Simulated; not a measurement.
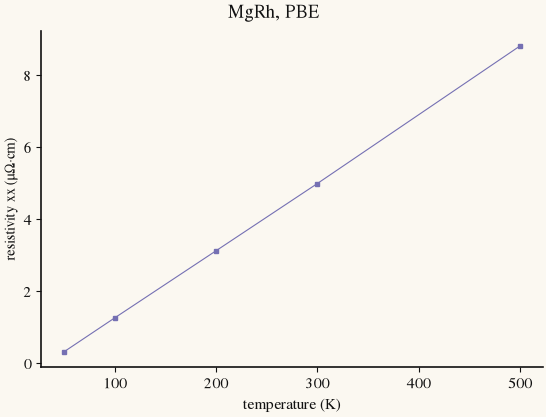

The figure shows the resistivity xx against temperature for MgRh, space group Pm-3m (No. 221).

Structure:
```yaml
crystal:
  lattice:
    - [3.12157, 0.00000, 0.00000]
    - [0.00000, 3.12157, 0.00000]
    - [0.00000, 0.00000, 3.12157]
  atoms:
    - { symbol: Mg, position: [0.00000, 0.00000, 0.00000] }
    - { symbol: Rh, position: [0.50000, 0.50000, 0.50000] }
```

How it was computed, with an electronic-structure code: plane-wave density functional theory, PAW datasets, Methfessel-Paxton smearing 0.2 eV: resistivity and Hall coefficient from the Boltzmann equation with scattering by harmonic phonons alone, displaced supercell. Level: PBE, no spin polarisation.

- PAW set: soft_2
- wave cutoff: 420 eV
- k mesh: 12×12×12
- supercell: (2, 2, 2)
- fine mesh: 24×24×24

The resistivity zz equals the resistivity xx.

From this curve and the settings, what does the calculation give for the Hall coefficient at the same points?

The Hall coefficient rises from 9.91 ×10⁻¹¹ m³/C at temperature 50 K to 11.14 ×10⁻¹¹ m³/C at 500 K.

```json
{"temperature (K)": "50", "Hall coefficient (×10⁻¹¹ m³/C)": "9.91"}
{"temperature (K)": "100", "Hall coefficient (×10⁻¹¹ m³/C)": "10.26"}
{"temperature (K)": "200", "Hall coefficient (×10⁻¹¹ m³/C)": "10.36"}
{"temperature (K)": "300", "Hall coefficient (×10⁻¹¹ m³/C)": "10.59"}
{"temperature (K)": "500", "Hall coefficient (×10⁻¹¹ m³/C)": "11.14"}
```

Keep in mind: not converged in the fine mesh; small supercell, couplings not converged in it.

Cost: the PBE phonon run behind this took 73 s of wall time on 8 threads of Arm Neoverse V1, with a peak memory of 2.6 GiB. Launch command: `dft run input.yaml --threads 8 --pin off --max-ram 15360MiB --backend cpu --events-out ev --progress --plain --runs-dir out`. The host was shared, so the time is rough. The program was a development build.
